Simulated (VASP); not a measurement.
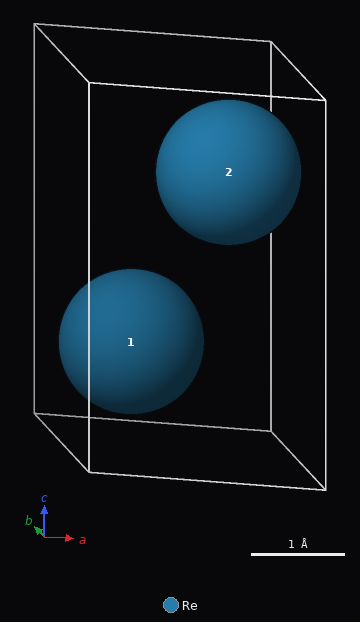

*The starting structure (spheres-only view of the cell of the calculation, seen slightly off an axis; atoms are numbered from 1 in the order of the input). An atom can appear more than once, as a periodic image.*

**Run report: Re, geometry relaxation**

The run: geometry relaxation of Re (P6₃/mmc, 2 atoms in the cell). Method and program: Kohn-Sham DFT of a periodic cell, PBEsol, VASP PAW PBE potentials, recommended, no spin polarisation (VASP 6.6.1).

The structure derives from an entry of the Crystallography Open Database.

**INCAR**
```
PREC     = Accurate       # precision mode
ENCUT    = 600            # plane-wave cutoff, eV
EDIFF    = 1E-7           # SCF threshold, eV
ISMEAR   = 1              # smearing method
SIGMA    = 0.1            # smearing width, eV
LREAL    = False          # projectors in reciprocal space
LASPH    = True           # aspherical terms in the spheres
NELM     = 80             # most SCF steps
ALGO     = Normal         # electronic algorithm
ISIF     = 4              # what is computed and relaxed
LWAVE    = False          # write WAVECAR
LCHARG   = False          # write CHGCAR
GGA      = PS             # functional
IBRION   = 2              # ionic algorithm
NSW      = 40             # ionic steps
EDIFFG   = -0.01          # ionic threshold
```

**KPOINTS**
```
Automatic mesh
0
Gamma
  15 15 8
```

**POSCAR**
```
Re                                      
1.0
    2.6920639418      0.0000000000      0.0000000000
   -1.3460319709      2.3313957623     -0.0000000000
   -0.0000000000      0.0000000000      4.3611418396
  Re            
     2
Direct
     0.3333333332999970    0.6666666667000030    0.2500000000000000
     0.6666666667000030    0.3333333332999970    0.7500000000000000
```

Launched with:
```bash
cat potpaw_PBE.64/Re/POTCAR > POTCAR
mpirun -np 1 vasp_std > vasp.out
```

**OSZICAR**
```
N       E                     dE             d eps       ncg     rms          rms(c)
DAV:   1     0.355014631613E+02    0.35501E+02   -0.75313E+03  5241   0.176E+03
DAV:   2    -0.201342455436E+02   -0.55636E+02   -0.47702E+02  4591   0.335E+02
DAV:   3    -0.275160596782E+02   -0.73818E+01   -0.59148E+01  4780   0.306E+02
DAV:   4    -0.279620536581E+02   -0.44599E+00   -0.40182E+00  5318   0.405E+01
DAV:   5    -0.279799606586E+02   -0.17907E-01   -0.16623E-01  5145   0.445E+00    0.509E+01
DAV:   6    -0.269830853239E+02    0.99688E+00   -0.84655E-01  5555   0.279E+01    0.230E+01
DAV:   7    -0.266048895037E+02    0.37820E+00   -0.71358E-01  5709   0.247E+01    0.407E-01
DAV:   8    -0.265940015216E+02    0.10888E-01   -0.79436E-03  5408   0.779E-01    0.124E-01
DAV:   9    -0.265932232439E+02    0.77828E-03   -0.45783E-04  5471   0.227E-01    0.523E-02
DAV:  10    -0.265932166757E+02    0.65682E-05   -0.70604E-05  4797   0.115E-01    0.534E-03
DAV:  11    -0.265932168520E+02   -0.17631E-06   -0.12579E-06  5008   0.235E-02    0.291E-03
DAV:  12    -0.265932165771E+02    0.27489E-06   -0.43740E-08  2684   0.608E-03    0.686E-04
DAV:  13    -0.265932165918E+02   -0.14632E-07   -0.16627E-08  2559   0.489E-03
   1 F= -.26593217E+02 E0= -.26593197E+02  d E =-.265932E+02
```

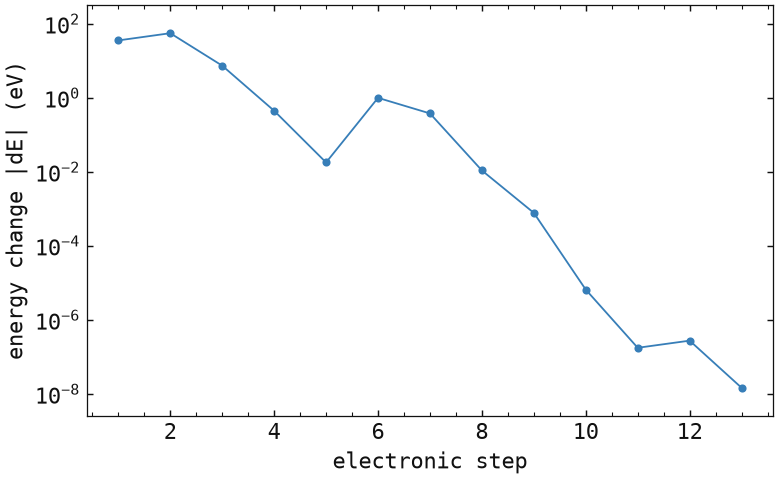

*Convergence of the self-consistent field: energy change |dE| against the electronic step.*

It takes 13 electronic steps. The density is held fixed in the first few steps, and dE rises again when its update begins.

**Parts of OUTCAR**
```
PREC = Accurate
   ENCUT = 600
   EDIFF = 1E-7
   ISMEAR = 1
   LREAL = False
   LASPH = True
   NELM = 80
   ISIF = 4
   GGA = PS
   IBRION = 2
   NSW = 40
   EDIFFG = -0.01

 ion  position               nearest neighbor table
   1  0.333  0.667  0.250-   2 2.68   2 2.68   2 2.68   2 2.68   2 2.68   2 2.68
   2  0.667  0.333  0.750-   1 2.68   1 2.68   1 2.68   1 2.68   1 2.68   1 2.68

  LATTYP: Found a hexagonal cell.
 ALAT       =     2.6920639418
 C/A-ratio  =     1.6199993514

  Lattice vectors:

 A1 = (   2.6920639418,   0.0000000000,   0.0000000000)
 A2 = (  -1.3460319709,   2.3313957623,   0.0000000000)
 A3 = (   0.0000000000,   0.0000000000,   4.3611418396)

Analysis of symmetry for initial positions (statically):
=====================================================================
 Subroutine PRICEL returns:
 Original cell was already a primitive cell.

 Routine SETGRP: Setting up the symmetry group for a
 hexagonal supercell.

 Subroutine GETGRP returns: Found 24 space group operations
 (whereof 12 operations were pure point group operations)
 out of a pool of 24 trial point group operations.

The static configuration has the point symmetry D_3d.
 The point group associated with its full space group is D_6h.

Analysis of symmetry for dynamics (positions and initial velocities):
=====================================================================
 Subroutine PRICEL returns:
 Original cell was already a primitive cell.

 Routine SETGRP: Setting up the symmetry group for a
 hexagonal supercell.

 Subroutine GETGRP returns: Found 24 space group operations
 (whereof 12 operations were pure point group operations)
 out of a pool of 24 trial point group operations.

The dynamic configuration has the point symmetry D_3d.
 The point group associated with its full space group is D_6h.

 Subroutine INISYM returns: Found 24 space group operations
 (whereof 12 operations are pure point group operations),
 and found     1 'primitive' translations

----------------------------------------------------------------------------------------

                                     Primitive cell

  volume of cell :      27.3717

  direct lattice vectors                    reciprocal lattice vectors
     2.692063942  0.000000000  0.000000000     0.371462202  0.214463802  0.000000000
    -1.346031971  2.331395762  0.000000000     0.000000000  0.428927605  0.000000000
     0.000000000  0.000000000  4.361141840     0.000000000  0.000000000  0.229297747

  length of vectors
     2.692063942  2.692063942  4.361141840     0.428927605  0.428927605  0.229297747

  position of ions in fractional coordinates (direct lattice)
     0.333333333  0.666666667  0.250000000
     0.666666667  0.333333333  0.750000000

  ion indices of the primitive-cell ions
   primitive index   ion index
                 1           1
                 2           2

----------------------------------------------------------------------------------------

 KPOINTS: Automatic mesh

Automatic generation of k-mesh.
 Grid dimensions read from file:
 generate k-points for:   15   15    8

 Generating k-lattice:

  Cartesian coordinates                     Fractional coordinates (reciprocal lattice)
     0.024764147  0.014297587  0.000000000     0.066666667  0.000000000  0.000000000
     0.000000000  0.028595174  0.000000000     0.000000000  0.066666667  0.000000000
     0.000000000  0.000000000  0.028662218     0.000000000  0.000000000  0.125000000

  Length of vectors
     0.028595174  0.028595174  0.028662218

  Shift w.r.t. Gamma in fractional coordinates (k-lattice)
     0.000000000  0.000000000  0.000000000

 Subroutine IBZKPT returns following result:
 ===========================================

 Found    135 irreducible k-points:

 Following reciprocal coordinates:
            Coordinates               Weight
  0.000000  0.000000  0.000000      1.000000
  0.066667  0.000000  0.000000      6.000000
  0.133333  0.000000  0.000000      6.000000
  0.200000  0.000000  0.000000      6.000000
  0.266667  0.000000  0.000000      6.000000
  0.333333 -0.000000  0.000000      6.000000
  0.400000 -0.000000  0.000000      6.000000
  0.466667  0.000000  0.000000      6.000000
  0.066667  0.066667  0.000000      6.000000
  0.133333  0.066667  0.000000     12.000000
  0.200000  0.066667  0.000000     12.000000
  0.266667  0.066667  0.000000     12.000000
  0.333333  0.066667  0.000000     12.000000
  0.400000  0.066667  0.000000     12.000000
  0.466667  0.066667  0.000000      6.000000
  0.133333  0.133333  0.000000      6.000000
  0.200000  0.133333  0.000000     12.000000
  0.266667  0.133333  0.000000     12.000000
  0.333333  0.133333  0.000000     12.000000
  0.400000  0.133333  0.000000     12.000000
  0.200000  0.200000  0.000000      6.000000
  0.266667  0.200000  0.000000     12.000000
  0.333333  0.200000  0.000000     12.000000
  0.400000  0.200000  0.000000      6.000000
 [... further k-points ...]
   k-points           NKPTS =    135   k-points in BZ     NKDIM =    135   number of bands    NBANDS=     11
   number of dos      NEDOS =    301   number of ions     NIONS =      2
   total plane-waves  NPLWV =  20736
   dimension x,y,z NGX =    24 NGY =   24 NGZ =   36
   dimension x,y,z NGXF=    48 NGYF=   48 NGZF=   72
   ions per type =               2
   NGX,Y,Z   is equivalent  to a cutoff of  14.82, 14.82, 13.72 a.u.
   NGXF,Y,Z  is equivalent  to a cutoff of  29.64, 29.64, 27.45 a.u.
 SYSTEM =  unknown system
   PREC   = accura    normal or accurate (medium, high low for compatibility)
   ISTART =      0    job   : 0-new  1-cont  2-samecut
   ICHARG =      2    charge: 1-file 2-atom 10-const
   ISPIN  =      1    spin polarized calculation?
   LNONCOLLINEAR =      F non collinear calculations
   LSORBIT =      F    spin-orbit coupling
   LASPH  =      T    aspherical Exc in radial PAW
   ENCUT  =  600.0 eV  44.10 Ry    6.64 a.u.   5.38  5.38  8.71*2*pi/ulx,y,z
   NELM   =     80;   NELMIN=  2; NELMDL= -5     # of ELM steps
   EDIFF  = 0.1E-06   stopping-criterion for ELM
   LREAL  =      F    real-space projection
   EDIFFG = -.1E-01   stopping-criterion for IOM
   NSW    =     40    number of steps for IOM
   IBRION =      2    ionic relax: 0-MD 1-quasi-New 2-CG
   NFREE  =      1    steps in history (QN), initial steepest desc. (CG)
   ISIF   =      4    stress and relaxation
   ISYM   =      2    0-nonsym 1-usesym 2-fastsym
   POTIM  = 0.5000    time-step for ionic-motion
   TEBEG  =    0.0;   TEEND  =   0.0 temperature during run
   PSTRESS=    0.0 pullay stress
   NELECT =      14.0000    total number of electrons
   NUPDOWN=      -1.0000    fix difference up-down
   EMIN   =  10.00;   EMAX   =-10.00  energy-range for DOS
   EFERMI =   0.00;   METHOD = LEGACY
   ISMEAR =     1;   SIGMA  =   0.10  broadening in eV -4-tet -1-fermi 0-gaus
   EFERMI_NEDOS =   21; number of points for ismear=-14 and -15
   IALGO  =     38    algorithm
   IMIX   =      4    mixing-type and parameters
     AMIX     =   0.40;   BMIX     =  1.00
     AMIX_MAG =   1.60;   BMIX_MAG =  1.00
  volume/ion in A,a.u.               =      13.69        92.36
  Fermi-wavevector in a.u.,A,eV,Ry     =   1.309233  2.474092 23.321629  1.714091
  Thomas-Fermi vector in A             =   2.439846
   LORBIT       =      0    0 simple, 1 ext, 2 COOP (PROOUT), +10 PAW based schemes
   GGA     = PS    functional components
   LHFCALC =     F    Hartree Fock is set to
   AEXX    =    0.0000 exact exchange contribution
   IVDW    =     0    specifies the selected vdW correction
   LEPSILON=     F    determine dielectric tensor
   LRPA    =     F    only Hartree local field effects (RPA)
 conjugate gradient relaxation of ions
 non-spin polarized calculation
 Methfessel and Paxton  Order N= 1 SIGMA  =   0.10
  energy-cutoff  :      600.00
  volume of cell :       27.37
 maximum number of plane-waves:       954
 NGX is ok and might be reduce to    24
   NGX = 11   NGY = 11   NGZ = 17

 number of electron      14.0000000 magnetization

 Free energy of the ion-electron system (eV)
  ---------------------------------------------------
  ext. energy  EPLUGINS =         0.00000000
  ---------------------------------------------------
  free energy    TOTEN  =       -26.59321659 eV

  energy without entropy =      -26.59315876  energy(sigma->0) =      -26.59319732

 E-fermi :   8.6083     XC(G=0): -14.2192     alpha+bet :-15.8141

 val. band max:        8.6059195675   @ k =   0.1333   0.0000   0.0000
 cond. band min:       8.6190336748   @ k =   0.3333   0.1333   0.3750
 fundamental gap:      0.0131141074
 Fermi energy:         8.6082525395

 k-point     1 :       0.0000    0.0000    0.0000
  band No.  band energies     occupation
      1      -1.7593      2.00000
      2       1.4399      2.00000
      3       6.8145      2.00000
      4       6.8519      2.00000
      5       6.8519      2.00000
      6       7.7854      2.00000
      7       7.7854      2.00000
      8       8.8539     -0.00281
      9       8.8539     -0.00281
     10       9.3970     -0.00000
     11      12.3533      0.00000

 k-point     2 :       0.0667    0.0000    0.0000
  band No.  band energies     occupation
      1      -1.5599      2.00000
      2       1.6288      2.00000
      3       6.3443      2.00000
      4       7.0374      2.00000
      5       7.2522      2.00000
      6       7.6403      2.00000
      7       7.9616      2.00000
      8       8.4163      2.02053
      9       8.6935     -0.00460
     10       8.9476     -0.00002
     11      12.4657      0.00000

 k-point     3 :       0.1333    0.0000    0.0000
  band No.  band energies     occupation
      1      -0.9893      2.00000
      2       2.1374      2.00000
      3       5.7733      2.00000
      4       7.1242      2.00000
      5       7.2063      2.00000
      6       7.5845      2.00000
      7       7.8115      2.00000
      8       8.2948      2.00009
      9       8.4794      2.06977
     10       8.6059      1.03948
     11      12.7249      0.00000

 k-point     4 :       0.2000    0.0000    0.0000
  band No.  band energies     occupation
      1      -0.1370      2.00000
      2       2.7254      2.00000
      3       5.3373      2.00000
      4       5.8139      2.00000
      5       6.7902      2.00000
      6       7.8031      2.00000
      7       8.2258      2.00000
      8       8.4641      2.06034
      9       8.5278      1.98231
     10       9.3043     -0.00000
     11      13.0041      0.00000

 k-point     5 :       0.2667    0.0000    0.0000
  band No.  band energies     occupation
      1       0.8253      2.00000
      2       2.9032      2.00000
      3       4.6790      2.00000
      4       5.3998      2.00000
      5       6.6498      2.00000
      6       7.3252      2.00000
      7       7.8394      2.00000
      8       9.5412     -0.00000
      9       9.6192     -0.00000
     10      10.3712     -0.00000
     11      13.2295      0.00000

 [... the levels of 18 k-points are left out ...]

 k-point    24 :       0.4000    0.2000    0.0000
  band No.  band energies     occupation
      1       2.8524      2.00000
      2       3.3750      2.00000
      3       3.4992      2.00000
      4       5.7824      2.00000
      5       6.1291      2.00000
      6       6.7880      2.00000
      7       8.2649      2.00001
      8      11.9246      0.00000
      9      12.7378      0.00000
     10      12.7534      0.00000
     11      15.9571      0.00000

 [... further k-points ...]

------------------------ aborting loop because EDIFF is reached ----------------------------------------

  FORCE on cell =-STRESS in cart. coord.  units (eV):
  Direction    XX          YY          ZZ          XY          YZ          ZX
  --------------------------------------------------------------------------------------
  -------------------------------------------------------------------------------------
  Total        4.8905511      4.8905511      4.9026137     -0.0000000      0.0000000      0.0000000
  in kB      286.2640428    286.2640428    286.9701151     -0.0000000      0.0000000      0.0000000
  external PRESSURE =     286.4994003 kB  Pullay stress =       0.0000000 kB

 VOLUME and BASIS-vectors are now :
 -----------------------------------------------------------------------------
  energy-cutoff  :      600.00
  volume of cell :       27.37
      direct lattice vectors                 reciprocal lattice vectors
     2.692063942  0.000000000  0.000000000     0.371462202  0.214463802  0.000000000
    -1.346031971  2.331395762  0.000000000     0.000000000  0.428927605  0.000000000
     0.000000000  0.000000000  4.361141840     0.000000000  0.000000000  0.229297747

 POSITION                                       TOTAL-FORCE (eV/Angst)
 -----------------------------------------------------------------------------------
     -0.00000      1.55426      1.09029        -0.000000      0.000000      0.000000
      1.34603      0.77713      3.27086         0.000000     -0.000000      0.000000
 -----------------------------------------------------------------------------------
    total drift:                               -0.000000      0.000000     -0.000000

  FREE ENERGIE OF THE ION-ELECTRON SYSTEM (eV)
  ---------------------------------------------------
  free  energy   TOTEN  =       -26.5932165918 eV

  energy  without entropy=      -26.5931587643  energy(sigma->0) =      -26.59319732

 reached required accuracy - stopping structural energy minimisation
```

**CONTCAR**
```
Re
   1.00000000000000
     2.6920639417999999    0.0000000000000000    0.0000000000000000
    -1.3460319708999999    2.3313957623000001    0.0000000000000000
     0.0000000000000000    0.0000000000000000    4.3611418396000001
  Re
     2
Direct
     0.3333333332999970    0.6666666667000030    0.2500000000000000
     0.6666666667000030    0.3333333332999970    0.7500000000000000

  0.00000000E+00  0.00000000E+00  0.00000000E+00
  0.00000000E+00  0.00000000E+00  0.00000000E+00
```

**Summary**

- outcome: converged
- space group (tolerance 0.01 Å): P6₃/mmc (194)
- electrons treated: 14
- free energy: −26.5932 eV
- gap on the k-point mesh: none (metallic)
- pressure: 28.65 GPa
- final volume: 27.37 Å³
- largest force (length of the vector): under 0.001 eV/Å
- hardware: 1 thread of Intel Xeon (Granite Rapids), 360 GiB of memory available, shared host
- wall time: 21 s
- peak memory: 0.18 GiB

Spin–orbit coupling is left out, which matters for Re. The cell is under a pressure of 29 GPa at this level, so it is not at its volume of zero pressure.
